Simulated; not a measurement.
# Geometry relaxation of ZrS (part 1 of 2)

The run: geometry relaxation of ZrS (slab, 6 atoms in the cell). Method and program: DFT, PBE, plane waves, PAW, no spin polarisation.

The structure derives from an entry of the Crystallography Open Database. The input holds or restrains some coordinates. Forces given for the steps count only the free coordinates.

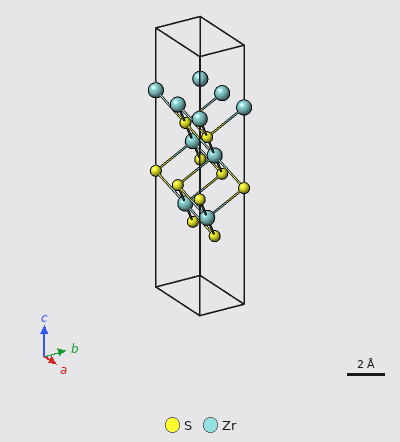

**Figure 1.** The input geometry (ball-and-stick view of the 2 × 1 repeat of the cell, with the vacuum cut short, seen slightly off an axis). An atom can appear more than once, as a periodic image. Near neighbours in the periodic cell (some may lie outside the picture): S has 3 Zr at 2.61 Å; Zr has 6 S at 2.61 Å; S has 6 Zr at 2.61 Å; Zr has 3 S at 2.61 Å.

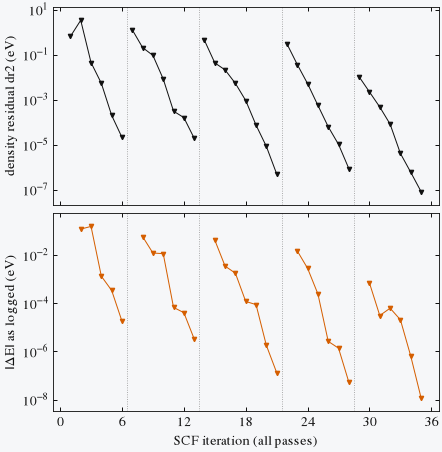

**Figure 2.** Convergence of the self-consistent field: density residual dr2 and size of the energy change against the SCF iteration. The dotted lines part the SCF passes of the relaxation: geometry steps, rejected trials and re-solves on a re-selected basis. The 5 passes take 6 to 8 iterations each, 35 in all.

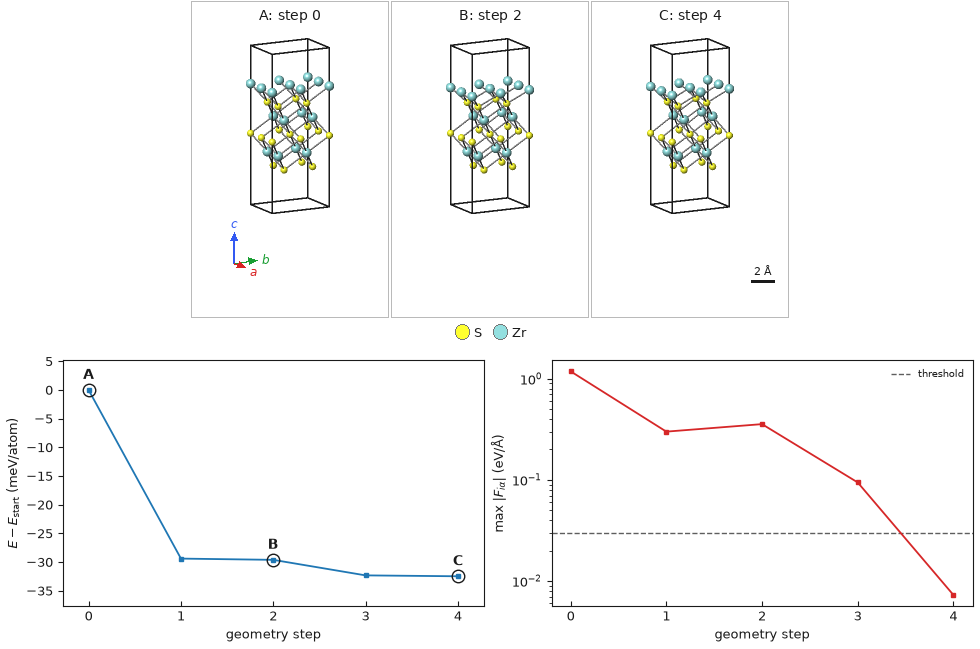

**Figure 3.** Frames of the restrained relaxation (ball-and-stick view of the 2 × 2 repeat of the cell, with the vacuum cut short, seen slightly off an axis) above the curves, on which the letters mark them (the first geometry is step 0 here and step 1 in the log).

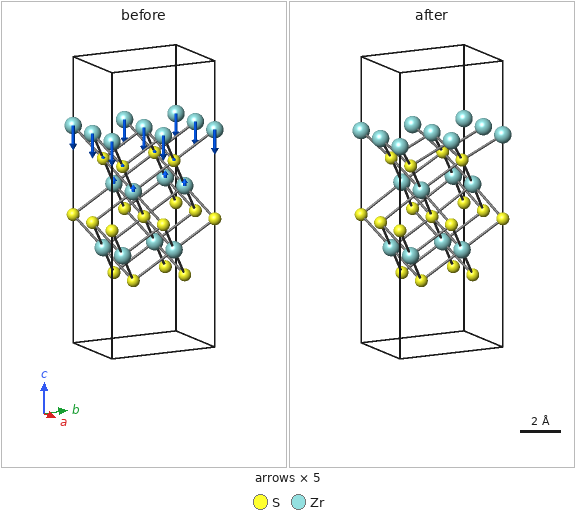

**Figure 4.** Before (left) and after (right) the restrained relaxation, at one scale (ball-and-stick view of the 2 × 2 repeat of the cell, with the vacuum cut short, seen slightly off an axis). The blue arrows give the displacements, magnified 5 times. Zr6 moves most: 0.26 Å. By element the largest moves are Zr 0.26 Å, S 0.03 Å. The cell doesn't change. Among the contacts that change: S5–Zr6 2.614 → 2.460 Å, S3–Zr4 2.614 → 2.658 Å, Zr4–S5 2.614 → 2.590 Å. Among the angles that change: S5–Zr6–S5 90.0° → 97.5°, Zr6–S5–Zr6 90.0° → 97.5°, Zr4–S5–Zr6 180.0° → 175.3°. After 4 geometry steps the energy has fallen by 32.5 meV per atom. Largest force component: 1.2 eV/Å at the start, 0.0073 eV/Å at the end. (Atoms are counted from 1 in the order of the input.)

The input that produced these results follows, with the program's output.

Input:
```yaml
crystal:
  lattice:
    - [3.6971220907, 0.0, 0.0]
    - [-1.8485610453, 3.2018016514, 0.0]
    - [0.0, 0.0, 24.5467188658]
  atoms:
    - { symbol: S, position: [0.3333333333, 0.6666666667, 0.3462784597] }
    - { symbol: Zr, position: [0.6666666667, 0.3333333333, 0.4077670758] }
    - { symbol: S, position: [0.0, 0.0, 0.4692556919] }
    - { symbol: Zr, position: [0.3333333333, 0.6666666667, 0.5307443081] }
    - { symbol: S, position: [0.6666666667, 0.3333333333, 0.5922329242] }
    - { symbol: Zr, position: [0.0, 0.0, 0.6537215403] }
kpoints:
  mp_grid: { grid: [9, 9, 1] }
hamiltonian:
  xc: pbe
scf:
  occupations: { method: methfessel_paxton, width: 0.05 }
output:
  forces: true
  eigenvalues: true
relax:
  adjacent_minimum: "off"
  f_tol: 0.03
  max_steps: 70
  constraints: [{ sites: [0, 1, 2] }]
efield:
  axis: 3
  dipole_correction: true
  ramp_width: 0.04
```

Launch command:
```bash
dft run input.yaml --threads 2 --pin off --max-ram 5120MiB --backend cpu --events-out ev --progress --plain --runs-dir out
```

Log:
```
Engine: dft, x86_64-unknown-linux-gnu
Pseudopotentials: kind: paw
Pseudopotential: S, paw, valence charge 6, recommended cutoff 420 eV (normal), S.paw
Pseudopotential: Zr, paw, valence charge 12, recommended cutoff 420 eV (normal), Zr.paw
Functional definition: PBE
  parameter kappa = 0.804
  parameter beta = 0.06672455060314922
  exchange = pbe_x(kappa = kappa, mu = beta*pi^2/3)
  correlation = pbe_c(beta = beta)
Crystal: 6 atoms, lattice volume = 290.571 Å³
Basis set: ecut = 420 eV, 5711 PW (Γ), exchange–correlation on 50×50×360 points (8 copies of the dense FFT grid, shifted against one another)
Bands: 33, of which v1, the nominal top of the filled ones, is band 27 counted from 1 (26 counted from 0)
Symmetry: 6 space group operations
Space group: P3m1 (ITA 156), of the structure as read, at distance tolerance 6.6e-5 Å
k-points: 12 of 81 (time reversal used)
Non-local potential: S, projectors of the file, l = 0: 2, l = 1: 2, l = 2: 2
Non-local potential: Zr, projectors of the file, l = 0: 3, l = 1: 2, l = 2: 2, l = 3: 2
PAW form: soft (Blöchl's): semilocal exchange-correlation on the pseudo side does not see the compensation charge
PAW one-centre angular grid: S, 110 points (default); XC on 64 Gauss nodes
PAW one-centre angular grid: Zr, 590 points (default); XC on 64 Gauss nodes
Initial density: superposition of atomic densities (neutral atoms: chi_scale 0, normalization atom), corrected by the library's trained network
Initial wavefunctions: pseudopotential atomic-orbital guess
Functional: x = pbe(κ = 0.804, μ = 0.2195149727645171), c = pbe(β = 0.06672455060314922)
SCF iter   1: F=—  HF=-15264.370112 eV  |F-HF|=—  |Δ(HF+E_count)|=         —  Δρ=4.32e-3  dr2=6.41e-1  ethr=1.77e-3  p=0.094 e·Å  D=5.86e-2 V/Å  ΔV_dip=-1.44 eV  dr2_dipole=3.83e-2  V_vac-E_F(+/−)=4.40/5.84 eV  ⟨swp⟩=8.2  Hψ=2020  notcnv=0
efield: sawtooth ramp at fractional position 0.9800 (placed from the atoms, in the widest stretch of the axis that holds none; the zero of the levels goes with the place), width 0.0400; the density the first Hamiltonian is built on has a dipole p = 0.094 e·Å; the dipole correction subtracts the counter field D = 5.86e-2 V/Å, which shifts the + side's vacuum level by -1.44 eV against the − side's; the planar-averaged density in the ramp window peaks in size at 2.3e-5 e/Å³
preconditioner: auto → LDOS  [insulator: Δε(μ)=0.060 eV  Ē_g=7.045 eV  σ=0.050 eV  W_gap=0.77  n_scr=46 (ndim 8)  ℏωp=11.9 eV  f_vac=0.536  D(μ)=1.94/eV (n_scr^D=8)  ε∞_Penn≈3.9  β→1.0]
SCF iter   2: F=—  HF=-15264.490487 eV  |F-HF|=—  |Δ(HF+E_count)|=   1.20e-1  S|Δr|=    0.00e0  Δρ=8.63e-3  dr2=3.35e0  ethr=1.19e-3  p=0.077 e·Å  D=4.80e-2 V/Å  ΔV_dip=-1.18 eV  dr2_dipole=3.17e-1  V_vac-E_F(+/−)=3.82/5.00 eV  ⟨swp⟩=3.0  Hψ=673  notcnv=0  defer=10  recentre
SCF iter   3: F=—  HF=-15264.335693 eV  |F-HF|=—  |Δ(HF+E_count)|=   1.55e-1  S|Δr|=    0.00e0  Δρ=1.36e-3  dr2=4.45e-2  ethr=1.19e-3  p=0.088 e·Å  D=5.46e-2 V/Å  ΔV_dip=-1.34 eV  dr2_dipole=3.39e-3  V_vac-E_F(+/−)=4.26/5.60 eV  ⟨swp⟩=3.0  Hψ=603  notcnv=0  defer=6
SCF iter   4: F=—  HF=-15264.334361 eV  |F-HF|=—  |Δ(HF+E_count)|=   1.33e-3  S|Δr|=    0.00e0  Δρ=6.15e-4  dr2=5.32e-3  ethr=8.24e-5  p=0.083 e·Å  D=5.16e-2 V/Å  ΔV_dip=-1.27 eV  dr2_dipole=1.16e-3  V_vac-E_F(+/−)=4.20/5.46 eV  ⟨swp⟩=1.8  Hψ=485  notcnv=0  defer=12
SCF iter   5: F=—  HF=-15264.334019 eV  |F-HF|=—  |Δ(HF+E_count)|=   3.42e-4  S|Δr|=    0.00e0  Δρ=1.77e-4  dr2=2.01e-4  ethr=9.84e-6  p=0.084 e·Å  D=5.20e-2 V/Å  ΔV_dip=-1.28 eV  dr2_dipole=3.69e-5  V_vac-E_F(+/−)=4.20/5.48 eV  ⟨swp⟩=2.2  Hψ=513  notcnv=0  defer=12
SCF iter   6: F=-15264.334016 eV  HF=-15264.334037 eV  |F-HF|=2.16e-5  |Δ(HF+E_count)|=   1.81e-5  S|Δr|=    0.00e0  Δρ=5.32e-5  dr2=2.12e-5  ethr=4.17e-8  p=0.083 e·Å  D=5.18e-2 V/Å  ΔV_dip=-1.27 eV  dr2_dipole=8.29e-6  V_vac-E_F(+/−)=4.20/5.47 eV  ⟨swp⟩=9.7  Hψ=2343  notcnv=0
SCF 1 converged in 6 iterations: F = -15264.334016 eV  dr2 = 2.12e-5
  greatest PAW one-centre occupation: 0.996 electrons in one spin orbital (limit 2), on the Zr atom at site 5 (counted from 0), in its partial waves of l = 0
relax step   1: F+E_penalty+E_count = -15264.33401562 eV  Δ(F+E_penalty+E_count) = +0.000e0 eV  max|allowed force component| = 1.185e0 eV/Å  Δτ_max = 0.0000 Å  (6 SCF iters, dr2 threshold 2.25e-5 eV, accepted)
Initial density: handed on by an earlier stage of this run
Initial wavefunctions: those handed on with the density
iter 1 solved again at ethr=1.93e-3 eV; its pass at ethr=3.10e-3 eV (dr2=1.04e0 eV) is discarded
SCF iter   1: F=—  HF=-15264.592879 eV  |F-HF|=—  |Δ(HF+E_count)|=         —  Δρ=6.62e-3  dr2=1.26e0  ethr=1.93e-3  p=0.083 e·Å  D=5.18e-2 V/Å  ΔV_dip=-1.27 eV  dr2_dipole=2.61e-1  V_vac-E_F(+/−)=4.31/5.58 eV  ⟨swp⟩=1.0  Hψ=1595  notcnv=0  defer=7
efield: sawtooth ramp at fractional position 0.9800 (handed on by an earlier solve), width 0.0400; the density the first Hamiltonian is built on has a dipole p = 0.083 e·Å; the dipole correction subtracts the counter field D = 5.18e-2 V/Å, which shifts the + side's vacuum level by -1.27 eV against the − side's; the planar-averaged density in the ramp window peaks in size at 5.6e-7 e/Å³
preconditioner: auto → LDOS  [insulator: Δε(μ)=0.052 eV  Ē_g=7.181 eV  σ=0.050 eV  W_gap=0.63  n_scr=46 (ndim 8)  ℏωp=11.9 eV  f_vac=0.547  D(μ)=4.84/eV (n_scr^D=12)  ε∞_Penn≈3.8  β→1.0]
SCF iter   2: F=—  HF=-15264.534143 eV  |F-HF|=—  |Δ(HF+E_count)|=   5.87e-2  S|Δr|=    0.00e0  Δρ=3.78e-3  dr2=2.06e-1  ethr=1.93e-3  p=0.101 e·Å  D=6.26e-2 V/Å  ΔV_dip=-1.54 eV  dr2_dipole=7.96e-2  V_vac-E_F(+/−)=3.97/5.51 eV  ⟨swp⟩=3.2  Hψ=638  notcnv=0  defer=7
SCF iter   3: F=—  HF=-15264.521956 eV  |F-HF|=—  |Δ(HF+E_count)|=   1.22e-2  S|Δr|=    0.00e0  Δρ=2.18e-3  dr2=9.22e-2  ethr=3.82e-4  p=0.070 e·Å  D=4.35e-2 V/Å  ΔV_dip=-1.07 eV  dr2_dipole=1.93e-2  V_vac-E_F(+/−)=4.39/5.46 eV  ⟨swp⟩=2.8  Hψ=788  notcnv=0  defer=12
SCF iter   4: F=—  HF=-15264.510466 eV  |F-HF|=—  |Δ(HF+E_count)|=   1.15e-2  S|Δr|=    0.00e0  Δρ=4.38e-4  dr2=8.28e-3  ethr=1.71e-4  p=0.082 e·Å  D=5.08e-2 V/Å  ΔV_dip=-1.25 eV  dr2_dipole=2.77e-3  V_vac-E_F(+/−)=4.22/5.47 eV  ⟨swp⟩=2.2  Hψ=648  notcnv=0  defer=12
SCF iter   5: F=—  HF=-15264.510398 eV  |F-HF|=—  |Δ(HF+E_count)|=   6.75e-5  S|Δr|=    0.00e0  Δρ=1.61e-4  dr2=3.09e-4  ethr=1.53e-5  p=0.081 e·Å  D=5.02e-2 V/Å  ΔV_dip=-1.23 eV  dr2_dipole=3.40e-5  V_vac-E_F(+/−)=4.22/5.45 eV  ⟨swp⟩=1.7  Hψ=415  notcnv=0  defer=12
SCF iter   6: F=—  HF=-15264.510357 eV  |F-HF|=—  |Δ(HF+E_count)|=   4.09e-5  S|Δr|=    0.00e0  Δρ=6.52e-5  dr2=1.60e-4  ethr=5.72e-7  p=0.081 e·Å  D=5.05e-2 V/Å  ΔV_dip=-1.24 eV  dr2_dipole=5.34e-5  V_vac-E_F(+/−)=4.21/5.45 eV  ⟨swp⟩=2.2  Hψ=585  notcnv=0  defer=12
SCF iter   7: F=-15264.510337 eV  HF=-15264.510361 eV  |F-HF|=2.37e-5  |Δ(HF+E_count)|=   3.34e-6  S|Δr|=    0.00e0  Δρ=2.68e-5  dr2=1.95e-5  ethr=1.63e-7  p=0.082 e·Å  D=5.09e-2 V/Å  ΔV_dip=-1.25 eV  dr2_dipole=6.48e-6  V_vac-E_F(+/−)=4.20/5.45 eV  ⟨swp⟩=10.8  Hψ=1920  notcnv=0
SCF 2 converged in 7 iterations: F = -15264.510337 eV  dr2 = 1.95e-5
relax step   2: F+E_penalty+E_count = -15264.51033690 eV  Δ(F+E_penalty+E_count) = -1.763e-1 eV  max|allowed force component| = 3.003e-1 eV/Å  Δτ_max = 0.1948 Å  (7 SCF iters, dr2 threshold 8.78e-5 eV, accepted)
iter 1 solved again at ethr=8.43e-4 eV; its pass at ethr=3.10e-3 eV (dr2=4.55e-1 eV) is discarded
SCF iter   1: F=—  HF=-15264.559067 eV  |F-HF|=—  |Δ(HF+E_count)|=         —  Δρ=4.60e-3  dr2=4.28e-1  ethr=8.43e-4  p=0.082 e·Å  D=5.09e-2 V/Å  ΔV_dip=-1.25 eV  dr2_dipole=6.72e-3  V_vac-E_F(+/−)=4.20/5.45 eV  ⟨swp⟩=1.6  Hψ=1581  notcnv=0  defer=12
efield: sawtooth ramp at fractional position 0.9800 (handed on by an earlier solve), width 0.0400; the density the first Hamiltonian is built on has a dipole p = 0.082 e·Å; the dipole correction subtracts the counter field D = 5.09e-2 V/Å, which shifts the + side's vacuum level by -1.25 eV against the − side's; the planar-averaged density in the ramp window peaks in size at 3.2e-7 e/Å³
preconditioner: auto → LDOS  [insulator: Δε(μ)=0.064 eV  Ē_g=7.279 eV  σ=0.050 eV  W_gap=0.72  n_scr=46 (ndim 8)  ℏωp=11.9 eV  f_vac=0.553  D(μ)=7.10/eV (n_scr^D=46)  ε∞_Penn≈3.7  β→1.0]
SCF iter   2: F=—  HF=-15264.517116 eV  |F-HF|=—  |Δ(HF+E_count)|=   4.20e-2  S|Δr|=    0.00e0  Δρ=2.46e-3  dr2=4.31e-2  ethr=7.92e-4  p=0.093 e·Å  D=5.80e-2 V/Å  ΔV_dip=-1.42 eV  dr2_dipole=7.61e-3  V_vac-E_F(+/−)=3.99/5.42 eV  ⟨swp⟩=3.6  Hψ=671  notcnv=0  defer=12
SCF iter   3: F=—  HF=-15264.513627 eV  |F-HF|=—  |Δ(HF+E_count)|=   3.49e-3  S|Δr|=    0.00e0  Δρ=1.10e-3  dr2=2.09e-2  ethr=7.98e-5  p=0.088 e·Å  D=5.50e-2 V/Å  ΔV_dip=-1.35 eV  dr2_dipole=2.65e-3  V_vac-E_F(+/−)=4.07/5.42 eV  ⟨swp⟩=2.2  Hψ=743  notcnv=0  defer=14
SCF iter   4: F=—  HF=-15264.511856 eV  |F-HF|=—  |Δ(HF+E_count)|=   1.77e-3  S|Δr|=    0.00e0  Δρ=3.54e-4  dr2=5.27e-3  ethr=3.87e-5  p=0.088 e·Å  D=5.50e-2 V/Å  ΔV_dip=-1.35 eV  dr2_dipole=1.58e-3  V_vac-E_F(+/−)=4.07/5.42 eV  ⟨swp⟩=2.0  Hψ=467  notcnv=0  defer=14
SCF iter   5: F=—  HF=-15264.511737 eV  |F-HF|=—  |Δ(HF+E_count)|=   1.19e-4  S|Δr|=    0.00e0  Δρ=2.56e-4  dr2=9.14e-4  ethr=9.75e-6  p=0.087 e·Å  D=5.42e-2 V/Å  ΔV_dip=-1.33 eV  dr2_dipole=2.65e-4  V_vac-E_F(+/−)=4.08/5.41 eV  ⟨swp⟩=1.7  Hψ=426  notcnv=0  defer=14
SCF iter   6: F=—  HF=-15264.511648 eV  |F-HF|=—  |Δ(HF+E_count)|=   8.84e-5  S|Δr|=    0.00e0  Δρ=5.93e-5  dr2=7.43e-5  ethr=1.69e-6  p=0.086 e·Å  D=5.38e-2 V/Å  ΔV_dip=-1.32 eV  dr2_dipole=2.80e-5  V_vac-E_F(+/−)=4.09/5.41 eV  ⟨swp⟩=2.0  Hψ=501  notcnv=0  defer=14
SCF iter   7: F=—  HF=-15264.511650 eV  |F-HF|=—  |Δ(HF+E_count)|=   1.80e-6  S|Δr|=    0.00e0  Δρ=2.53e-5  dr2=8.43e-6  ethr=1.38e-7  p=0.086 e·Å  D=5.37e-2 V/Å  ΔV_dip=-1.32 eV  dr2_dipole=2.90e-6  V_vac-E_F(+/−)=4.09/5.41 eV  ⟨swp⟩=2.0  Hψ=563  notcnv=0  defer=14
SCF iter   8: F=-15264.511650 eV  HF=-15264.511650 eV  |F-HF|=2.33e-7  |Δ(HF+E_count)|=   1.33e-7  S|Δr|=    0.00e0  Δρ=7.84e-6  dr2=5.06e-7  ethr=1.04e-8  p=0.086 e·Å  D=5.37e-2 V/Å  ΔV_dip=-1.32 eV  dr2_dipole=4.46e-8  V_vac-E_F(+/−)=4.09/5.41 eV  ⟨swp⟩=12.0  Hψ=1858  notcnv=0
SCF 3 converged in 8 iterations: F = -15264.511650 eV  dr2 = 5.06e-7
relax step   3: F+E_penalty+E_count = -15264.51164967 eV  Δ(F+E_penalty+E_count) = -1.313e-3 eV  max|allowed force component| = 3.564e-1 eV/Å  Δτ_max = 0.1601 Å  (8 SCF iters, dr2 threshold 5.64e-6 eV, accepted)
iter 1 solved again at ethr=4.53e-4 eV; its pass at ethr=3.10e-3 eV (dr2=2.45e-1 eV) is discarded
```
